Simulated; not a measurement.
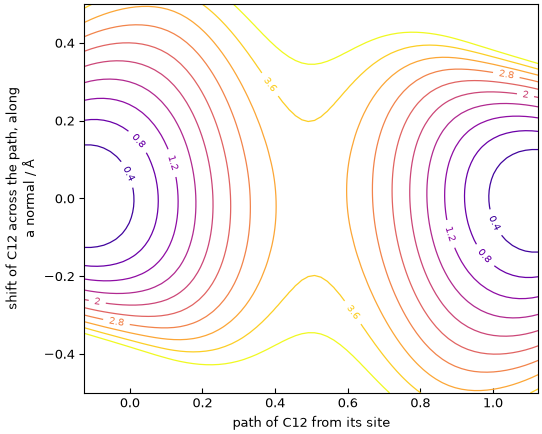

Energy landscape of C (P6_3/mmc phase) with one C vacancy (15 atoms in the cell). An atom moved over a plane that holds its own site and a neighbouring vacancy (x along [−1 −1 0], y along [−1 −1 −2], z along [1 −1 0] of the conventional cell). Coordinates scanned: (1) path of C12 from its site (0) to the vacancy (1), 1.534 Å; (2) shift of C12 across the path, along a normal. Nothing is relaxed (all other atoms held at the sites of the perfect crystal). The grid has 11 × 9 points; 50 points were computed and 49 follow by symmetry. Points are written as (first, second). Energies are in eV per cell, from the lowest grid point. The calculation used DFT PBEsol, scalar-relativistic, plane waves, PAW. Settings: cutoff 420 eV, k-mesh 6×6×6, gaussian smearing 0.05 eV, no spin polarisation.

Drawn: contour lines labelled in eV (none above 4). Between grid points the surface is interpolated. 

Question: Describe this landscape.

Answer: The lowest grid point is at (−0.125, 0.000 Å) [nearest 3 C at 1.49 Å]. It lies at the edge of the scanned range, so the true minimum may lie outside. The highest grid point, (−0.125, −0.500 Å) [nearest 1 C at 1.00 Å], lies 10.57 eV above the lowest.

The input of one point:

```yaml
crystal:
  lattice:
    - [2.4987060507, 0.0, -4.1605867522]
    - [2.4987060507, 0.0, 4.1605867522]
    - [-2.4987060508, -4.327885833, 0.0]
  atoms:
    - { symbol: C, position: [0.3019331363, 0.3647335303, 0.1666666667] }
    - { symbol: C, position: [0.8019331363, 0.8647335303, 0.6666666667] }
    - { symbol: C, position: [0.3019331363, 0.3647335303, 0.6666666667] }
    - { symbol: C, position: [0.8852664697, 0.4480668637, 0.3333333333] }
    - { symbol: C, position: [0.3852664697, 0.9480668637, 0.3333333333] }
    - { symbol: C, position: [0.8852664697, 0.4480668637, 0.8333333333] }
    - { symbol: C, position: [0.3852664697, 0.9480668637, 0.8333333333] }
    - { symbol: C, position: [0.6147335303, 0.0519331363, 0.1666666667] }
    - { symbol: C, position: [0.1147335303, 0.5519331363, 0.1666666667] }
    - { symbol: C, position: [0.6147335303, 0.0519331363, 0.6666666667] }
    - { symbol: C, position: [0.1147335303, 0.5519331363, 0.6666666667] }
    - { symbol: C, position: [0.6850835796, 0.6065830871, 0.3541666667] }
    - { symbol: C, position: [0.1980668637, 0.1352664697, 0.3333333333] }
    - { symbol: C, position: [0.6980668637, 0.6352664697, 0.8333333333] }
    - { symbol: C, position: [0.1980668637, 0.1352664697, 0.8333333333] }
basis:
  ecutwfc: 420
kpoints:
  mp_grid: { grid: [6, 6, 6] }
hamiltonian:
  xc: pbesol
  pseudopotentials: { kind: paw, paw: { folder: soft_1 } }
scf:
  occupations: { method: gaussian, width: 0.05 }
output:
  forces: true
  stress: true
  eigenvalues: true
  write_density: true
  write_potential: true
  elf: true
  volumetric_format: npy
```

The whole map (50 points run) took 11 min on 4 threads of Arm Neoverse V2, with other jobs on the host.
